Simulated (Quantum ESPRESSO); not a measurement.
**Single-point calculation, with input and output: Ir (part 2 of 2)**

Continued. System: Ir (Fm-3m, 1 atom in the cell). Method: Kohn-Sham DFT of a periodic cell, PBE, SSSP 1.3 efficiency PBE, no spin polarisation (Quantum ESPRESSO 7.5); cutoff 748.31 eV, 12×12×12 k-mesh, fermi-dirac of 0.05 eV. The structure derives from an entry of the Crystallography Open Database.

Geometry of the input (Å; fractional positions):
```
0.0000  1.9156  1.9156
1.9156  0.0000  1.9156
1.9156  1.9156  0.0000
Ir 0.0000  0.0000  0.0000
```

The program's output, continued:
```
   -25.0108 -24.3735 -24.3521  17.2488  20.8535  21.3354  23.2679  26.0454
    27.0758  32.5648  35.7167  38.9865  44.1110

          k =-0.2357-0.3536 0.3536 (   652 PWs)   bands (ev):

   -24.9936 -24.3809 -24.3397  17.2624  20.9207  21.3316  23.0814  25.5901
    27.0472  33.1201  35.7172  39.1180  43.7227

          k =-0.1768-0.2946 0.2946 (   644 PWs)   bands (ev):

   -24.8836 -24.3704 -24.3147  17.2357  21.1619  21.5095  21.7131  24.6662
    26.1615  35.5818  35.7832  40.0345  44.5973

          k =-0.1179-0.2357 0.2357 (   645 PWs)   bands (ev):

   -24.7086 -24.3442 -24.2839  16.7942  20.5752  21.5215  21.7866  23.7043
    25.1502  35.7102  38.2088  41.5276  46.0564

          k =-0.0589-0.1768 0.1768 (   646 PWs)   bands (ev):

   -24.5146 -24.3078 -24.2553  15.7876  20.4387  21.7083  21.8394  23.2423
    24.3553  35.7118  40.2780  41.4877  45.4725

          k =-0.0000-0.1179 0.1179 (   642 PWs)   bands (ev):

   -24.3575 -24.2673 -24.2368  14.8233  20.7643  21.5211  21.5722  23.4745
    23.9980  35.7123  40.1068  42.0588  44.7009

          k = 0.2357 0.0000 0.0000 (   653 PWs)   bands (ev):

   -24.4277 -24.3016 -24.3016  15.5778  20.1150  22.1224  22.1224  22.6860
    24.3741  35.7119  41.4448  42.7143  44.6576

          k = 0.2946 0.0589-0.0589 (   655 PWs)   bands (ev):

   -24.5590 -24.3368 -24.3318  16.4555  19.7247  21.8762  22.4928  23.1232
    24.6795  35.7114  41.3163  42.7298  44.5277

          k = 0.3536 0.1179-0.1179 (   650 PWs)   bands (ev):

   -24.7239 -24.3701 -24.3675  17.3873  19.6951  21.2609  22.5099  24.4723
    25.2947  35.7102  38.8294  42.2797  44.0463

          k = 0.4125 0.1768-0.1768 (   649 PWs)   bands (ev):

   -24.8679 -24.4169 -24.3856  17.7982  20.2828  20.9824  22.2771  25.9398
    26.3045  35.5886  35.7873  40.9300  43.2636

          k =-0.2357-0.4714 0.4714 (   662 PWs)   bands (ev):

   -24.9532 -24.4605 -24.3865  17.8673  20.3028  21.7913  22.0360  26.1044
    28.3535  32.7846  35.7161  40.2002  43.1823

          k =-0.1768-0.4125 0.4125 (   656 PWs)   bands (ev):

   -24.9602 -24.4872 -24.3698  17.9387  20.3266  21.9224  22.1351  25.5698
    28.9513  32.4799  35.7160  40.0747  42.4209

          k =-0.1179-0.3536 0.3536 (   647 PWs)   bands (ev):

   -24.8903 -24.4868 -24.3399  18.0220  20.5797  21.3284  21.9942  24.5594
    27.8423  34.9732  35.7260  40.5341  42.1643

          k =-0.0589-0.2946 0.2946 (   643 PWs)   bands (ev):

   -24.7668 -24.4537 -24.3048  17.7799  20.2374  21.0816  22.2557  23.4495
    26.6042  35.7088  37.7597  41.5579  43.0840

          k = 0.0000-0.2357 0.2357 (   644 PWs)   bands (ev):

   -24.6293 -24.3883 -24.2738  16.8179  20.0993  21.5196  22.4205  22.7676
    25.3447  35.7112  39.5982  42.3997  44.7890

          k = 0.3536 0.0000 0.0000 (   649 PWs)   bands (ev):

   -24.6215 -24.3768 -24.3768  16.9992  19.2078  22.0584  23.2166  23.2166
    24.8708  35.7115  42.7638  43.1525  43.1525

          k = 0.4125 0.0589-0.0589 (   651 PWs)   bands (ev):

   -24.7357 -24.4200 -24.4116  17.6059  18.9001  21.8144  23.5618  24.4360
    25.3566  35.7107  40.2603  42.0086  42.7011

          k = 0.4714 0.1179-0.1179 (   652 PWs)   bands (ev):

   -24.8404 -24.4805 -24.4322  18.0030  19.0514  21.5087  23.4121  26.0145
    26.4978  35.7036  36.7147  41.2721  41.4478

          k =-0.1768-0.5303 0.5303 (   655 PWs)   bands (ev):

   -24.8981 -24.5524 -24.4331  18.1839  19.5128  21.4251  23.1225  26.1919
    29.0731  33.3784  35.7164  40.2630  41.4475

          k =-0.1179-0.4714 0.4714 (   664 PWs)   bands (ev):

   -24.8961 -24.6145 -24.4142  18.4560  19.8096  21.4268  22.8779  25.6489
    30.5907  32.2252  35.7145  39.1357  42.8443

          k =-0.0589-0.4125 0.4125 (   662 PWs)   bands (ev):

   -24.8519 -24.6327 -24.3802  18.8129  20.0616  20.8967  22.7445  24.6647
    29.2056  34.9021  35.7219  38.5116  42.8648

          k = 0.0000-0.3536 0.3536 (   656 PWs)   bands (ev):

   -24.8082 -24.5705 -24.3402  18.7813  20.1179  20.5227  22.6557  23.7249
    28.0398  35.7036  36.7929  39.6544  42.5903

          k = 0.4714 0.0000 0.0000 (   644 PWs)   bands (ev):

   -24.8082 -24.4513 -24.4513  17.5854  18.4213  22.9922  24.6002  24.6002
    25.4070  35.7105  40.3013  40.3013  41.7297

          k = 0.5303 0.0589-0.0589 (   656 PWs)   bands (ev):

   -24.8812 -24.4981 -24.4760  17.6450  18.2605  23.2078  24.7410  26.0025
    26.3195  35.7067  37.5468  39.2492  40.2620

          k =-0.1179-0.5893 0.5893 (   660 PWs)   bands (ev):

   -24.9080 -24.5758 -24.4794  17.8222  18.5340  22.7717  24.4307  26.2959
    29.0510  34.2758  35.7177  38.9590  39.3183

          k =-0.0589-0.5303 0.5303 (   660 PWs)   bands (ev):

   -24.8702 -24.6750 -24.4605  18.1428  19.1379  22.1025  24.0242  25.8523
    31.7408  32.1340  35.7120  37.5160  40.6793

          k =-0.0000-0.4714 0.4714 (   658 PWs)   bands (ev):

   -24.7750 -24.7709 -24.4241  18.6203  19.7819  21.2320  23.4907  25.1222
    30.2051  35.1714  35.6977  36.1905  42.9019

          k = 0.5893 0.0000 0.0000 (   660 PWs)   bands (ev):

   -24.9407 -24.5056 -24.5056  17.3264  17.9025  25.3535  25.8293  25.9645
    25.9645  35.7037  37.7699  37.7699  37.9152

          k =-0.0589-0.6482 0.6482 (   658 PWs)   bands (ev):

   -24.9623 -24.5436 -24.5130  17.3526  17.9156  24.7513  25.5882  26.4385
    28.2689  35.1867  35.7343  37.4773  37.5444

          k = 0.0000-0.5893 0.5893 (   656 PWs)   bands (ev):

   -24.9284 -24.6144 -24.4966  17.6679  18.3550  23.4881  25.0234  26.2031
    30.7359  33.1158  35.7125  37.1349  38.6257

          k =-0.7071 0.0000 0.0000 (   652 PWs)   bands (ev):

   -24.9880 -24.5254 -24.5254  17.1521  17.7225  25.9912  26.6097  26.6097
    26.8727  35.6151  35.9416  36.7075  36.7075

          k = 0.2357 0.1179-0.0000 (   652 PWs)   bands (ev):

   -24.5011 -24.3250 -24.2750  15.9082  20.1603  21.8052  22.1323  22.9837
    24.4870  35.7117  41.0636  41.7812  44.7248

          k = 0.2946 0.1768-0.0589 (   647 PWs)   bands (ev):

   -24.6596 -24.3781 -24.2994  16.9625  19.9775  21.4210  22.3397  23.3941
    25.2878  35.7110  39.3710  42.3720  44.7487

          k = 0.3536 0.2357-0.1179 (   641 PWs)   bands (ev):

   -24.8214 -24.4171 -24.3312  17.6396  20.5508  20.9279  22.1139  24.4711
    26.4112  35.7048  36.7668  41.0908  43.4964

          k =-0.2946-0.4125 0.5303 (   652 PWs)   bands (ev):

   -24.9397 -24.4397 -24.3591  17.7396  20.5582  21.6899  21.9598  25.4894
    27.6739  33.8217  35.7183  40.1319  42.7888

          k =-0.2357-0.3536 0.4714 (   658 PWs)   bands (ev):

   -24.9828 -24.4467 -24.3704  17.7215  20.4293  21.7529  22.4477  25.8524
    28.6301  32.1534  35.7159  39.8273  42.8471

          k = 0.3536 0.1179 0.0000 (   652 PWs)   bands (ev):

   -24.6673 -24.4030 -24.3514  17.2956  19.3630  21.4538  23.2117  23.4511
    25.3115  35.7110  40.5026  42.6654  43.8162

          k = 0.4125 0.1768-0.0589 (   652 PWs)   bands (ev):

   -24.7872 -24.4639 -24.3801  18.0650  19.3934  20.9351  23.1763  24.5589
    26.5054  35.7086  37.9382  41.5437  42.2487

          k =-0.2357-0.4714 0.5893 (   652 PWs)   bands (ev):

   -24.8807 -24.5142 -24.4056  18.3047  19.8771  20.8180  22.8814  25.6068
    28.1283  34.6978  35.7219  41.0141  41.2404

          k =-0.1768-0.4125 0.5303 (   657 PWs)   bands (ev):

   -24.9218 -24.5526 -24.4110  18.4121  19.8605  21.4001  22.6049  25.7988
    30.1524  32.0775  35.7153  40.3907  41.3949

          k =-0.1179-0.3536 0.4714 (   658 PWs)   bands (ev):

   -24.9029 -24.5676 -24.3931  18.5602  19.9283  21.2514  22.5613  25.3027
    29.4404  33.3680  35.7163  39.8873  41.7192

          k =-0.0589-0.2946 0.4125 (   655 PWs)   bands (ev):

   -24.8367 -24.5437 -24.3603  18.6233  20.2640  20.2950  22.7664  24.3319
    28.0282  35.6895  36.1195  40.1440  42.0649

          k = 0.0000-0.2357 0.3536 (   644 PWs)   bands (ev):

   -24.7489 -24.4741 -24.3249  18.0374  19.7478  20.8618  22.9979  23.2916
    26.6380  35.7096  38.3778  41.4832  42.9146

          k = 0.4714 0.1179 0.0000 (   656 PWs)   bands (ev):

   -24.8181 -24.4804 -24.4370  17.9258  18.6508  21.8850  24.5758  24.5938
    26.4102  35.7089  38.5994  40.0441  41.7033

          k =-0.1768-0.5303 0.6482 (   659 PWs)   bands (ev):

   -24.8726 -24.5490 -24.4602  18.1771  18.8311  21.6541  24.1993  25.7206
    28.2498  35.5696  35.7795  39.1651  40.5785

          k =-0.1179-0.4714 0.5893 (   658 PWs)   bands (ev):

   -24.8763 -24.6297 -24.4618  18.4064  19.3099  21.4126  23.7032  25.9598
    30.7900  32.7658  35.7147  38.7494  40.2283

          k =-0.0589-0.4125 0.5303 (   661 PWs)   bands (ev):

   -24.8338 -24.6975 -24.4389  18.8146  19.6759  21.0086  23.3154  25.4770
    30.6581  33.7309  35.7134  37.4817  41.4816

          k =-0.0000-0.3536 0.4714 (   660 PWs)   bands (ev):

   -24.8210 -24.6657 -24.4006  19.2865  19.8554  20.2581  23.1899  24.7064
    29.3301  35.6743  35.9566  37.3697  42.3277

          k =-0.1179-0.5893 0.7071 (   656 PWs)   bands (ev):

   -24.9215 -24.5366 -24.5027  17.6524  18.1747  23.3597  25.3562  25.9623
    28.0873  35.6766  36.0741  37.5735  39.1653

          k =-0.0589-0.5303 0.6482 (   657 PWs)   bands (ev):

   -24.9104 -24.6077 -24.5065  17.8966  18.5052  22.7869  24.7280  26.3275
    30.4998  33.7750  35.7159  37.1081  38.7269

          k =-0.0000-0.4714 0.5893 (   661 PWs)   bands (ev):

   -24.8471 -24.7003 -24.4813  18.3086  19.1659  21.8543  23.9919  25.9913
    31.8653  33.0443  35.7067  36.4969  39.8796

          k =-0.7071 0.1179 0.0000 (   650 PWs)   bands (ev):

   -24.9578 -24.5571 -24.5274  17.4682  18.0085  24.2429  25.4227  26.6112
    29.3957  34.5919  35.7268  36.5257  37.8011

          k =-0.2357-0.4714 0.7071 (   656 PWs)   bands (ev):

   -24.8312 -24.5592 -24.4105  18.8286  19.3047  20.4615  23.8588  24.5985
    28.1229  35.7019  36.6865  39.0961  41.6625

          k =-0.1768-0.4125 0.6482 (   659 PWs)   bands (ev):

   -24.8518 -24.6302 -24.4429  19.0655  19.5697  20.4076  23.4999  25.4390
    29.8083  34.5151  35.7189  38.2809  40.8577

          k =-0.1179-0.3536 0.5893 (   660 PWs)   bands (ev):

   -24.8566 -24.6568 -24.4568  19.2729  19.2989  20.7971  23.2035  25.7570
    31.8599  32.0528  35.7142  38.6514  40.1668

          k =-0.1179-0.4714 0.7071 (   660 PWs)   bands (ev):

   -24.8678 -24.6210 -24.4947  18.4874  18.9730  21.3704  24.2685  25.9559
    30.1250  35.0442  35.7311  36.8019  39.6291

          k =-0.0589-0.4125 0.6482 (   662 PWs)   bands (ev):

   -24.8230 -24.7001 -24.5073  18.7379  19.4960  20.9410  23.5868  26.2811
    32.2025  33.4077  35.7089  36.3320  39.0953

          k = 0.0000-0.3536 0.5893 (   663 PWs)   bands (ev):

   -24.7897 -24.7348 -24.4846  19.0545  19.9392  20.2400  23.4219  25.9537
    31.2281  35.2303  35.4450  35.7460  39.9029

          k =-0.7071 0.2357 0.0000 (   654 PWs)   bands (ev):

   -24.8748 -24.6434 -24.5313  18.2610  18.8528  22.0377  24.1078  26.6139
    32.0006  33.6817  35.7212  35.7972  38.4053

          k =-0.7071 0.3536 0.0000 (   648 PWs)   bands (ev):

   -24.7598 -24.7598 -24.5333  18.8106  20.2156  20.2156  23.2963  26.6154
    33.4200  34.2543  34.2543  35.7208  38.5167

     the Fermi energy is    25.1481 ev

!    total energy              =    -181.78164694 Ry
     estimated scf accuracy    <          2.5E-11 Ry
     smearing contrib. (-TS)   =      -0.00034125 Ry
     internal energy E=F+TS    =    -181.78130569 Ry

     The total energy is F=E-TS. E is the sum of the following terms:
     one-electron contribution =      -6.31722734 Ry
     hartree contribution      =      17.47030899 Ry
     xc contribution           =     -50.44743337 Ry
     ewald contribution        =    -142.48695398 Ry

     convergence has been achieved in   8 iterations

     negative rho (up, down):  3.172E-01 0.000E+00

     Forces acting on atoms (cartesian axes, Ry/au):

     atom    1 type  1   force =     0.00000000    0.00000000    0.00000000

     Total force =     0.000000     Total SCF correction =     0.000000

     Computing stress (Cartesian axis) and pressure

     negative rho (up, down):  3.172E-01 0.000E+00
          total   stress  (Ry/bohr**3)                   (kbar)     P=      103.16
   0.00070127  -0.00000000  -0.00000000          103.16       -0.00       -0.00
   0.00000000   0.00070127  -0.00000000            0.00      103.16       -0.00
  -0.00000000   0.00000000   0.00070127           -0.00        0.00      103.16

=------------------------------------------------------------------------------=
   JOB DONE.
=------------------------------------------------------------------------------=
```

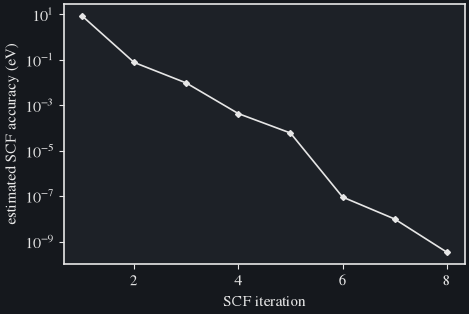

*Convergence of the self-consistent field: estimated SCF accuracy against the iteration.*

The field takes 8 iterations in all.

Key numbers:

| quantity | value |
| --- | --- |
| outcome | converged |
| space group (tolerance 0.01 Å) | Fm-3m (225) |
| electrons treated | 15 |
| free energy | −2473.2653 eV |
| Fermi energy | 25.148 eV |
| gap on the k-point mesh | none (metallic) |
| pressure | 10.32 GPa |
| largest force (length of the vector) | under 0.001 eV/Å |
| hardware | 1 thread of Intel Xeon @ 2.90GHz (Ice Lake), 192 GiB of memory available, shared host |
| wall time | 12 s |
| peak memory | 0.12 GiB |

Notes on the run: negative rho. Spin–orbit coupling is left out, which matters for Ir. The cell is under a pressure of 10.3 GPa at this level, so it is not at its volume of zero pressure.
